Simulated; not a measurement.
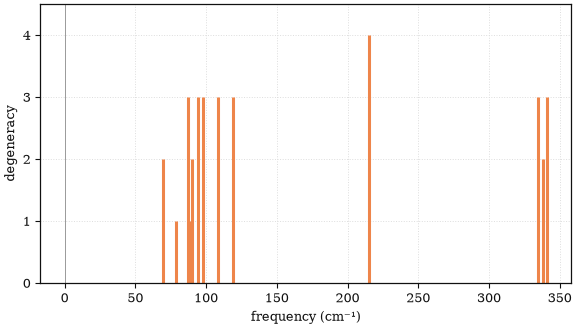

The picture above shows the zone-centre optical phonon frequencies (the three acoustic modes are left out).

How it was computed, with an electronic-structure code: harmonic phonon frequencies at the zone centre with atoms at rest in the given cell, without the long-range term of polar modes, the three translations left out, imaginary frequencies are negative; plane waves with PAW datasets, Γ-centred k mesh. Level: PBEsol, no spin polarisation.

Q: For which of these solids was it computed?
A. CaGe₂Pd₂, I4/mmm (No. 139), 18.4 Å³/atom
B. BaPPt, P2_13 (No. 198), 22.9 Å³/atom
C. TaTe₄, P4/mcc (No. 124), 28.7 Å³/atom

A: B, BaPPt: modes from 69.6 to 341.1 cm⁻¹. The others give: CaGe₂Pd₂, modes from 79.5 to 234.7 cm⁻¹; TaTe₄, modes from 55.5 to 179.8 cm⁻¹.

For BaPPt, limits of the calculation: metal sensitive to the k mesh.

For CaGe₂Pd₂, limits of the calculation: metal sensitive to the k mesh.

For TaTe₄, limits of the calculation: metal sensitive to the k mesh; symmetry narrowed by fft grid.

Timing: 3 timed runs behind this (PBEsol phonon) took 6.8 to 40 min of wall time each, on 2 to 4 threads of Arm Neoverse V2 or Intel Xeon Platinum 8223CL (Skylake/Cascade Lake). The hosts were shared, so the times are rough. The program was a development build.
